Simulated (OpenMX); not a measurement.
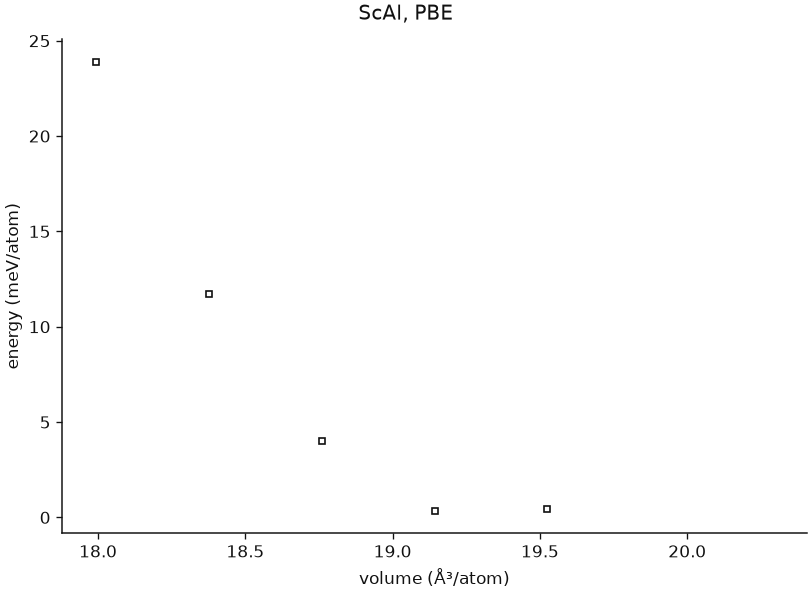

The picture above shows the energy against volume for ScAl, space group Pm-3m (No. 221).

The given structure:
```cif
data_structure
_symmetry_space_group_name_H-M 'P 1'
_symmetry_Int_Tables_number 1
_cell_length_a 3.3703
_cell_length_b 3.3703
_cell_length_c 3.3703
_cell_angle_alpha 90.000
_cell_angle_beta 90.000
_cell_angle_gamma 90.000
_cell_volume 38.28
loop_
_atom_site_label
_atom_site_type_symbol
_atom_site_fract_x
_atom_site_fract_y
_atom_site_fract_z
_atom_site_occupancy
Sc1 Sc 0.50000 0.50000 0.50000 1
Al1 Al 0.00000 0.00000 0.00000 1
```

Calculation (OpenMX 3.8.5): DFT in numerical atomic orbitals with pseudopotentials, no spin polarisation; energies at scaled volumes of the given cell, shape and fractions fixed, counted from the fit's minimum, third-order Birch-Murnaghan fit. Level: PBE.

```json
{"setting": "k mesh", "value": "9×9×9"}
{"setting": "occupations", "value": "Fermi–Dirac"}
{"setting": "smearing width", "value": "0.05 eV"}
{"setting": "potentials", "value": "OpenMX 2013 PBE set"}
{"setting": "program settings", "value": "basis standard, basis files Sc Sc7.0-s3p2d2, basis files Al Al7.0-s2p2d1, grid cutoff 5442.28 eV, grid points 40-40-40"}
```

The points at volume 19.91 Å³/atom and 20.29 Å³/atom are left out of the plot. What values does the calculation give there?

```tsv
volume (Å³/atom)	energy (meV/atom)
19.91	3.72
20.29	9.81
```

Cost: 7 of the runs behind this (PBE single point; inputs of 2 atoms) took 76 s to 2.2 min of wall time each (median 94 s), on one thread of Intel Xeon Platinum 8488C (Sapphire Rapids). Launch command: `openmx ScAl.dat -nt 1 > ScAl.std`. The hosts were shared with other jobs, which can slow a run.
